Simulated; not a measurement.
Geometry relaxation of MgS

MgS (P6₃/mmc, 4 atoms in the cell), computed with DFT PBEsol, scalar-relativistic, plane waves, PAW, no spin polarisation.

The structure was made by swapping elements on the sites of another compound; it need not be a known phase. It belongs to a series of runs on one base structure; here: Te -> S on all its sites, cell and atoms relaxed.

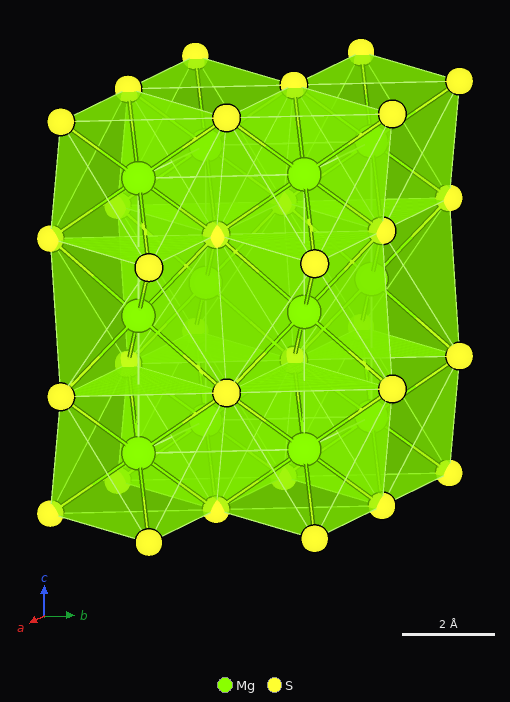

Figure 1. The structure as given in the input (polyhedral view of the cell of the calculation, seen slightly off an axis; polyhedra are completed across the faces of the cell).

## The input
```yaml
crystal:
  lattice:
    - [3.6302729215, 0.0, 0.0]
    - [-1.8151364608, 3.1439085726, 0.0]
    - [0.0, 0.0, 6.1292362459]
  atoms:
    - { symbol: Mg, position: [0.0, 0.0, 0.5] }
    - { symbol: Mg, position: [0.0, 0.0, 0.0] }
    - { symbol: S, position: [0.3333333333, 0.6666666667, 0.25] }
    - { symbol: S, position: [0.6666666667, 0.3333333333, 0.75] }
basis:
  ecutwfc: 420
kpoints:
  mp_grid: { grid: [6, 6, 4] }
hamiltonian:
  xc: pbesol
scf:
  occupations: { method: gaussian, width: 0.02 }
output:
  forces: true
  stress: true
  eigenvalues: true
  write_density: true
  write_potential: true
  elf: true
  volumetric_format: npy
relax:
  adjacent_minimum: "off"
  f_tol: 0.01
  max_steps: 60
  cell: { stress_tol: 0.1 }
```

Command:
```bash
dft run input.yaml --threads 1 --pin off --max-ram 2560MiB --backend cpu --events-out ev --progress --plain --runs-dir out
```

## What the program printed
```
Engine: dft, aarch64-unknown-linux-gnu
Pseudopotentials: kind: paw
Pseudopotential: Mg, paw, valence charge 10, recommended cutoff 420 eV (normal), Mg.paw
Pseudopotential: S, paw, valence charge 6, recommended cutoff 420 eV (normal), S.paw
Functional definition: PBEsol
  exchange = pbesol_x
  correlation = pbesol_c
Crystal: 4 atoms, lattice volume = 69.954 Å³
Basis set: ecut = 420 eV, 1353 PW (Γ), exchange–correlation on 50×50×90 points (8 copies of the dense FFT grid, shifted against one another)
Bands: 20, of which v1, the nominal top of the filled ones, is band 16 counted from 1 (15 counted from 0)
Symmetry: 24 space group operations
Space group: P63/mmc (ITA 194), of the structure as read, at distance tolerance 4.1e-5 Å
k-points: 21 of 144
Non-local potential: Mg, projectors of the file, l = 0: 3, l = 1: 2, l = 2: 1
Non-local potential: S, projectors of the file, l = 0: 2, l = 1: 2, l = 2: 2
PAW form: soft (Blöchl's): semilocal exchange-correlation on the pseudo side does not see the compensation charge
PAW frozen core: Mg, regenerated for the run's functional, and the local potential with it (the file was generated under x = pbe(κ = 0.804, μ = 0.2195149727645171), c = pbe(β = 0.06672455060314922))
PAW frozen core: S, regenerated for the run's functional, and the local potential with it (the file was generated under x = pbe(κ = 0.804, μ = 0.2195149727645171), c = pbe(β = 0.06672455060314922))
PAW one-centre angular grid: Mg, 110 points (default); XC on 64 Gauss nodes
PAW one-centre angular grid: S, 110 points (default); XC on 64 Gauss nodes
Initial density: superposition of atomic densities (neutral atoms: chi_scale 0, normalization atom), corrected by the library's trained network
Initial wavefunctions: pseudopotential atomic-orbital guess
Functional: x = pbesol(κ = 0.804, μ = 0.12345679012345678), c = pbesol(β = 0.046)
SCF iter   1: F=—  HF=-5599.726357 eV  |F-HF|=—  |Δ(HF+E_count)|=         —  Δρ=3.86e-3  dr2=1.48e-2  ethr=1.77e-3  ⟨swp⟩=6.6  Hψ=2039  notcnv=0
preconditioner: auto → Resta (q_TF=auto, 2.395 Å⁻¹)  ε∞=4.1  [insulator: Δε(μ)=3.270 eV  Ē_g=10.125 eV  σ=0.020 eV  W_gap=1.00  n_scr=22 (ndim 8)  ℏωp=17.8 eV  f_vac=0.000  D(μ)=0.00/eV (n_scr^D=0)  ε∞_Penn≈4.1]
SCF iter   2: F=—  HF=-5599.720121 eV  |F-HF|=—  |Δ(HF+E_count)|=   6.24e-3  Δρ=1.99e-3  dr2=3.85e-3  ethr=4.62e-5  ⟨swp⟩=2.2  Hψ=835  notcnv=0
SCF iter   3: F=—  HF=-5599.719170 eV  |F-HF|=—  |Δ(HF+E_count)|=   9.51e-4  Δρ=4.61e-4  dr2=1.00e-4  ethr=1.20e-5  ⟨swp⟩=2.1  Hψ=682  notcnv=0
SCF iter   4: F=—  HF=-5599.719157 eV  |F-HF|=—  |Δ(HF+E_count)|=   1.28e-5  Δρ=2.52e-4  dr2=4.03e-5  ethr=3.14e-7  ⟨swp⟩=2.0  Hψ=756  notcnv=0
SCF iter   5: F=—  HF=-5599.719151 eV  |F-HF|=—  |Δ(HF+E_count)|=   5.95e-6  Δρ=1.07e-4  dr2=9.38e-6  ethr=1.26e-7  ⟨swp⟩=3.0  Hψ=882  notcnv=0
SCF iter   6: F=—  HF=-5599.719148 eV  |F-HF|=—  |Δ(HF+E_count)|=   3.51e-6  Δρ=2.04e-5  dr2=2.75e-7  ethr=2.93e-8  ⟨swp⟩=2.5  Hψ=648  notcnv=0
SCF iter   7: F=-5599.719147 eV  HF=-5599.719147 eV  |F-HF|=1.04e-9  |Δ(HF+E_count)|=   1.32e-7  Δρ=1.88e-6  dr2=1.41e-9  ethr=3.13e-10  ⟨swp⟩=8.0  Hψ=2587  notcnv=0
SCF 1 converged in 7 iterations: F = -5599.719147 eV  dr2 = 1.41e-9
  greatest PAW one-centre occupation: 1.000 electrons in one spin orbital (limit 2), on the Mg atom at site 1 (counted from 0), in its partial waves of l = 0
relax step   1: F+E_penalty+E_count = -5599.71914745 eV  Δ(F+E_penalty+E_count) = +0.000e0 eV  max|allowed force component| = 1.388e-16 eV/Å  Δτ_max = 0.0000 Å  P = +0.003 GPa  Ω = 69.954 Å³  (7 SCF iters, dr2 threshold 1.00e-7 eV, accepted)
Initial density: handed on by an earlier stage of this run
Initial wavefunctions: pseudopotential atomic-orbital guess (no wavefunctions were taken with the density)
iter 1 solved again at ethr=1.35e-6 eV; its pass at ethr=3.10e-3 eV (dr2=4.32e-4 eV) is discarded
SCF iter   1: F=—  HF=-5599.719132 eV  |F-HF|=—  |Δ(HF+E_count)|=         —  Δρ=3.06e-6  dr2=2.76e-9  ethr=1.35e-6  ⟨swp⟩=3.0  Hψ=2940  notcnv=0
eigensolver tolerance schedule: the retry pair's looser diagonalisation over-reported the residual by 156756.56 of it (diagonalisation noise at an unbounded share of the residual, at the tolerance the schedule requests for it); recorded, not acted on — ethr = c·dr2/N_el stays at c = 1.0e-1
preconditioner: auto → Resta (q_TF=auto, 2.395 Å⁻¹)  ε∞=4.1  [insulator: Δε(μ)=3.338 eV  Ē_g=10.163 eV  σ=0.020 eV  W_gap=1.00  n_scr=22 (ndim 8)  ℏωp=17.8 eV  f_vac=0.000  D(μ)=0.00/eV (n_scr^D=0)  ε∞_Penn≈4.1]
SCF iter   2: F=—  HF=-5599.719147 eV  |F-HF|=—  |Δ(HF+E_count)|=   1.54e-5  Δρ=9.16e-7  dr2=4.13e-10  ethr=8.61e-12  ⟨swp⟩=3.9  Hψ=1124  notcnv=0
SCF iter   3: F=-5599.719147 eV  HF=-5599.719147 eV  |F-HF|=1.09e-10  |Δ(HF+E_count)|=  1.06e-10  Δρ=5.44e-7  dr2=1.53e-10  ethr=1.00e-12  ⟨swp⟩=6.8  Hψ=2203  notcnv=0
SCF 2 converged in 3 iterations: F = -5599.719147 eV  dr2 = 1.53e-10
relax step   2: F+E_penalty+E_count = -5599.71914745 eV  Δ(F+E_penalty+E_count) = -5.821e-10 eV  max|allowed force component| = 1.110e-16 eV/Å  Δτ_max = 0.0000 Å  P = +0.003 GPa  Ω = 69.954 Å³  stress off target by 3.89e-3 GPa  SCF on the basis re-selected at this cell (its energy is not comparable with the rows above)  (3 SCF iters)
```

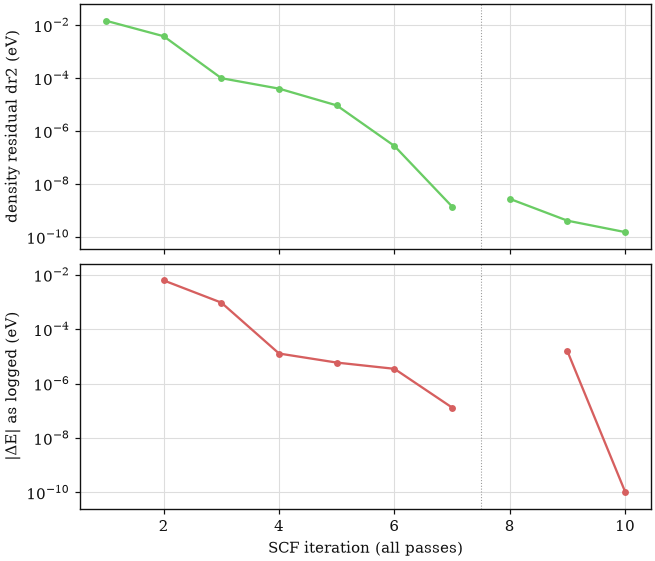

Figure 2. Convergence of the self-consistent field: density residual dr2 and size of the energy change against the SCF iteration. The dotted lines part the SCF passes of the relaxation: geometry steps, rejected trials and re-solves on a re-selected basis. The passes take 7 and 3 iterations.

```
basis re-selected at this cell: Δ(F+E_penalty+E_count) = -5.821e-10 eV, ΔP = -0.000 GPa vs the last step (what re-selecting the basis moved, of the pressure what is left beyond the Pulay correction that the steps carried, after the strain that the cell walked since its last selection, with what the two solves' SCF thresholds leave and, on support functions, any second-order correction that the steps lacked; it is no measure of the basis error at this ecutwfc). This SCF's stress stands 3.89e-3 GPa from its target on what of the cell is left free (relax.cell.stress_tol is 1.00e-1 GPa) and its largest allowed force component is 1.11e-16 eV/Å (relax.f_tol is 1.00e-2 eV/Å): within both
SCF converged after 3 iterations
Free energy (F): -5599.719147 eV
Harris-Foulkes:  -5599.719147 eV  (|F-HF|=1.09e-10)
Internal energy: -5599.719147 eV  (E = F + TS)
E sigma→0 (E₀):  -5599.719147 eV
Fermi energy:    8.111813 eV
--- Per-component energies (eV) ---
  E_band       = -659.622142
  E_kinetic    = 370.112683
  E_local      = -3353.267349  (includes V_loc(G=0)·N_el)
  E_nonlocal   = 248.508969
  E_hartree    = 1196.252458
  E_xc         = -252.811823
  E_vxc        = -253.405463  (∫ρ·V_xc dr)
  E_paw        = -1731.157608  (= ΣΔE_a)
  E_vpaw       = -64.076135  (= ΣTr[D̂ρ^β])
  E_aug_tail   = -0.000002  (compensation charges beyond the density's cutoff)
  E_ewald      = -2077.598098
  E_core_change = 0.241623  (= ΣΔE_core)
  E_smearing   = -0.000000  (= −TS)
  E_closure    = -0.000000  (closes the sum)
  Σ components = -5599.719147   (vs F -5599.719147, Δ=0.00e0)
--- Forces (eV/Å), atoms counted from 1 ---
  atom   1  Mg     0.00000000    -0.00000000     0.00000000
  atom   2  Mg    -0.00000000    -0.00000000    -0.00000000
  atom   3  S     -0.00000000     0.00000000     0.00000000
  atom   4  S      0.00000000    -0.00000000     0.00000000
  max |Σ_I F_I| component: 9.25e-18 eV/Å
--- Stress (GPa, compression-positive) ---
        0.002712      -0.000000       0.000000
       -0.000000       0.002712       0.000000
        0.000000       0.000000       0.003893
  P = ⅓ Tr σ = 0.0031 GPa (0.031 kbar)
--- Band table (eV; the first three rows and the last of 21) ---
  k-point 0: bands = ["-67.8813", "-67.8795", "-34.8404", "-34.8226", "-34.8226", "-34.8199", "-34.8199", "-34.8121", "-6.3338", "-5.0809", "1.3703", "5.9443", "5.9443", "6.1875", "6.4429", "6.4429", "9.9476", "10.9712", "13.1043", "14.1639"]
  k-point 1: bands = ["-67.8811", "-67.8798", "-34.8363", "-34.8222", "-34.8222", "-34.8203", "-34.8203", "-34.8163", "-6.1882", "-5.3172", "1.9360", "5.1222", "6.0150", "6.0150", "6.3679", "6.3679", "10.7038", "11.0669", "13.3461", "13.9029"]
  k-point 2: bands = ["-67.8804", "-67.8804", "-34.8263", "-34.8263", "-34.8212", "-34.8212", "-34.8212", "-34.8212", "-5.7951", "-5.7951", "3.3602", "3.3602", "6.1892", "6.1892", "6.1892", "6.1892", "11.1878", "11.1878", "13.8996", "13.8996"]
  k-point 20: bands = ["-67.8801", "-67.8801", "-34.8255", "-34.8255", "-34.8254", "-34.8254", "-34.8253", "-34.8253", "-4.6449", "-4.6449", "2.7216", "2.7216", "2.7250", "2.7250", "5.5162", "5.5162", "11.2958", "11.2958", "12.3170", "12.3170"]
--- Relaxed structure (1 steps of the walk, 1 accepted, 1 SCFs on fresh bases) ---
  F+E_penalty+E_count = -5599.71914745 eV   max|allowed force component| = 1.110e-16 eV/Å   (the final SCF, on the basis selected at the relaxed cell)
  cell:  # Å, volume = 69.9545 Å³
    - [3.630272921448182, 2.8867485603301613e-11, 0.0]
    - [-1.8151364607490912, 3.143908572630442, 0.0]
    - [0.0, 0.0, 6.1292362459]
  atoms:
    - { symbol: Mg, position: [0.0, 0.0, 0.5] }
    - { symbol: Mg, position: [0.0, 0.0, 0.0] }
    - { symbol: S, position: [0.33333333333333326, 0.6666666666666669, 0.25] }
    - { symbol: S, position: [0.6666666666666667, 0.33333333333333337, 0.75] }
```

## Trajectory as extended XYZ (Å, eV, eV/Å), 2 frames, from step=1 to step=2
```
4
Lattice="3.6303 0.0000 0.0000 -1.8151 3.1439 0.0000 0.0000 0.0000 6.1292" Properties=species:S:1:pos:R:3:forces:R:3 step=1 energy=-5599.71915 pressure_GPa=0.00
Mg    0.0000    0.0000    3.0646    0.0000   0.0000   0.0000
Mg    0.0000    0.0000    0.0000    0.0000   0.0000   0.0000
S     0.0000    2.0959    1.5323    0.0000   0.0000   0.0000
S     1.8151    1.0480    4.5969    0.0000   0.0000   0.0000
4
Lattice="3.6303 0.0000 0.0000 -1.8151 3.1439 0.0000 0.0000 0.0000 6.1292" Properties=species:S:1:pos:R:3:forces:R:3 step=2 energy=-5599.71915 pressure_GPa=0.00
Mg    0.0000    0.0000    3.0646    0.0000   0.0000   0.0000
Mg    0.0000    0.0000    0.0000    0.0000   0.0000   0.0000
S     0.0000    2.0959    1.5323    0.0000   0.0000   0.0000
S     1.8151    1.0480    4.5969    0.0000   0.0000   0.0000
```

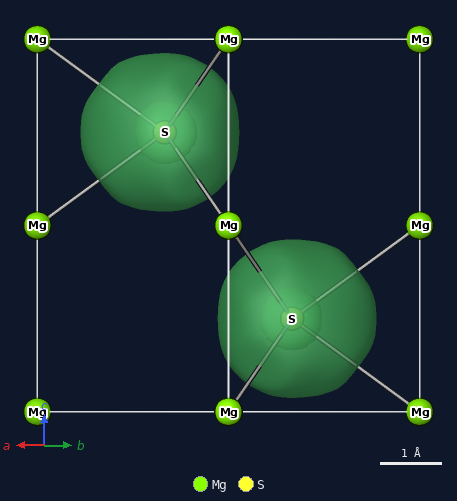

Figure 3. Isosurface of the ELF at 0.65 (green), seen along [110]. Only the valence region is drawn (cores and ρ < 0.01 e/Å³ removed). Sticks mark near contacts. The outline is the cell set on symmetry axes. The fields are those of the smooth PAW valence density.

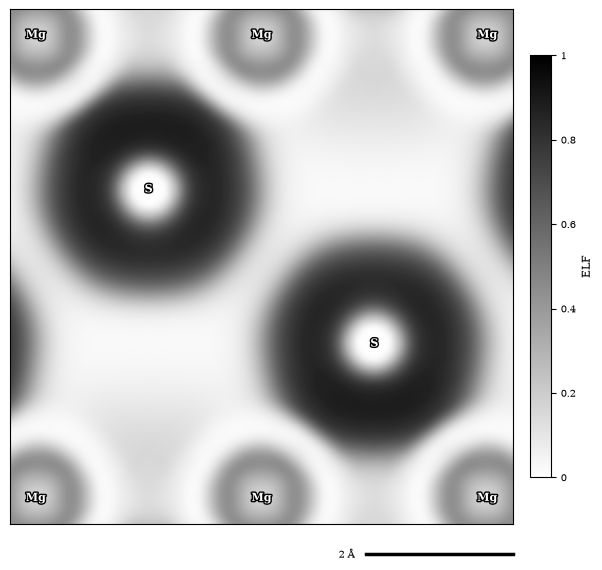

Figure 4. Electron localisation function on the (110) plane of the conventional cell. Atoms in the plane: Mg and S.

## Key numbers

| quantity | value |
| --- | --- |
| outcome | converged |
| space group (tolerance 0.01 Å) | P6₃/mmc (194) |
| electrons treated | 32 |
| free energy | −5599.7191 eV |
| Fermi energy | 8.112 eV |
| gap on the k-point mesh | 3.34 eV |
| pressure | 0.00 GPa |
| final volume | 69.95 Å³ |
| largest force (length of the vector) at the end | under 0.001 eV/Å |
| final cell | a = 3.630 Å, b = 3.630 Å, c = 6.129 Å, α = 90.00°, β = 90.00°, γ = 120.00° |
| hardware | 1 thread of Arm Neoverse N1, 16 GiB of memory available, shared host |
| wall time | 6.9 s |
| peak memory | 0.35 GiB |
